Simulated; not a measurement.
Take the following structure.

```cif
data_structure
_symmetry_space_group_name_H-M 'P 63 m c'
_symmetry_Int_Tables_number 186
_cell_length_a 4.3073
_cell_length_b 4.3073
_cell_length_c 7.0913
_cell_angle_alpha 90.000
_cell_angle_beta 90.000
_cell_angle_gamma 120.000
_cell_volume 113.94
loop_
_atom_site_label
_atom_site_type_symbol
_atom_site_symmetry_multiplicity
_atom_site_Wyckoff_symbol
_atom_site_fract_x
_atom_site_fract_y
_atom_site_fract_z
_atom_site_occupancy
In1 In 2 b 0.66667 0.33333 0.50048 1
As1 As 2 b 0.66667 0.33333 0.87452 1
```

Say what kind of structure these coordinates give.

Answer. The stoichiometry is InAs. Space group: P6_3mc (No. 186). Lattice: primitive hexagonal. Structure type: wurtzite. One cell contains 2 In, 2 As, 4 atoms in all. Each In atom has four As in a tetrahedral arrangement at 2.64 to 2.65 Å around it. Each As atom has four In in a tetrahedral arrangement at 2.64 to 2.65 Å around it. The bonds build a three-dimensional framework.

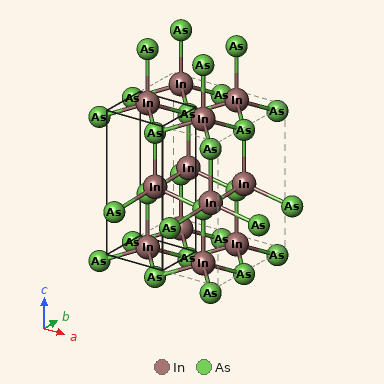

Drawn in the ball-and-stick manner and seen slightly off an axis. Shown are 2×2×1 repeats of the conventional unit cell, one of them outlined in solid lines. Some neighbours outside the box are added. Colours: indium brown, arsenic green.

Origin of the cell: a structure listed in the Materials Project, with elements exchanged, so it need not be a known form of the compound. Earlier steps of the study may have refined or changed the cell and positions. It went into a calculation with the program.

Cost: the run behind this (4 atoms in its input, 2 SCF iterations) took 67 s on one thread of virtual AMD Turin (Zen 5), with a peak memory of 0.72 GiB. The command was `dft run input.yaml --threads 1 --pin off --max-ram 2560MiB --backend cpu --events-out ev --progress --plain --runs-dir out`. The host was shared with other jobs. The program was a development build.
